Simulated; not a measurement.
The structure in question:

Space group P-4m2 (No. 115). a = 3.838 Å, b = 3.838 Å, c = 5.578 Å, α = 90.00°, β = 90.00°, γ = 90.00°
```tsv
atom	site	symmetry	x	y	z
Al	1c	-4m2	0.5000	0.5000	0.5000
Ga	1a	-4m2	0.0000	0.0000	0.0000
P	2g	2mm.	0.0000	0.5000	0.2508
```

Q: What does this file describe?

A: Its composition is AlGaP₂. The atoms follow space group P-4m2 (No. 115); the Bravais lattice is primitive tetragonal. It has 4 atoms to the cell (1 Al, 1 Ga, 2 P). Al is linked to four P in a tetrahedral arrangement at 2.37 Å. The Ga atoms are each bonded to four P in a tetrahedral arrangement at 2.37 Å. P is coordinated by two Al and two Ga in a tetrahedral arrangement (2.37 Å to Al, 2.37 Å to Ga). The bonds build a three-dimensional framework.

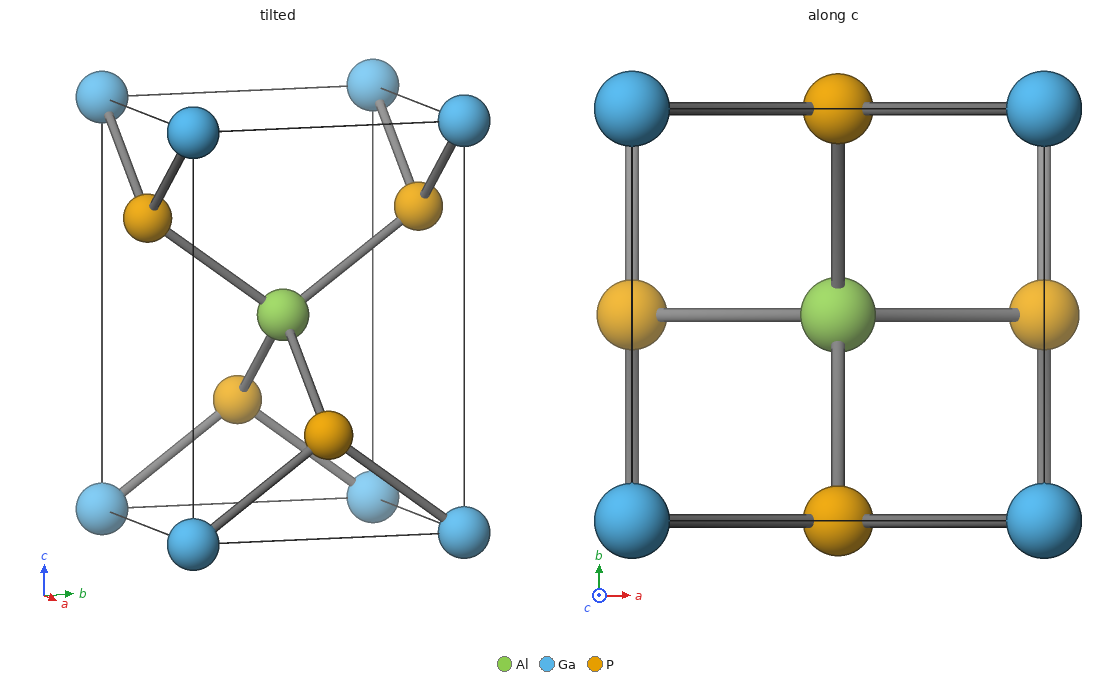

Drawn in the ball-and-stick manner and seen slightly off an axis and along the c axis. The conventional unit cell is drawn as a box.

Provenance: a structure listed in the Materials Project. Later steps of the study changed the cell or its atoms. It was the input of a calculation with the program.

Cost: the run behind this (4 atoms in its input, 2 SCF iterations) needed 18 s on one thread of Intel Xeon Platinum 8488C (Sapphire Rapids), with a peak memory of 0.46 GiB. The host was shared, so the time is rough. The program was a development build.
